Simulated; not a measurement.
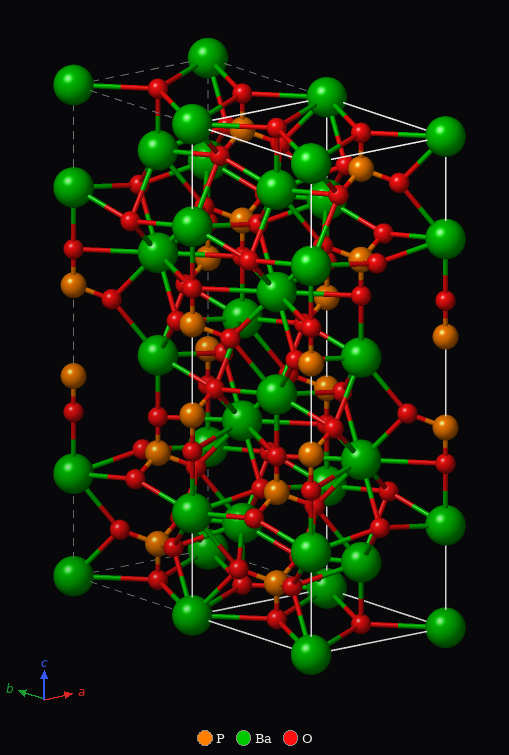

Shown here is a ball-and-stick view of the crystal, taken from a general direction. A 1×2×1 array of cells is drawn; the conventional unit cell has the solid edges.

The composition is Ba3P2O8.

### How many neighbours does O have, and of what kind?

Each O has four Ba and one P.

### What does the coordination shell of P look like?

Four O in a tetrahedral arrangement.

### How do the bonded atoms link up through the crystal?

With all bonds counted the structure is a three-dimensional framework. Leaving out the bonds to Ba, what remains is separate PO4 groups.

Note that this is a structure as deposited in the Crystallography Open Database, scaled to 101.7 % of the listed volume, and that it hasn't been relaxed. A calculation with the program used it as input.

The run behind this (13 atoms in its input) took 47 s (wall time) on one thread (processor not recorded). The program was a development build.
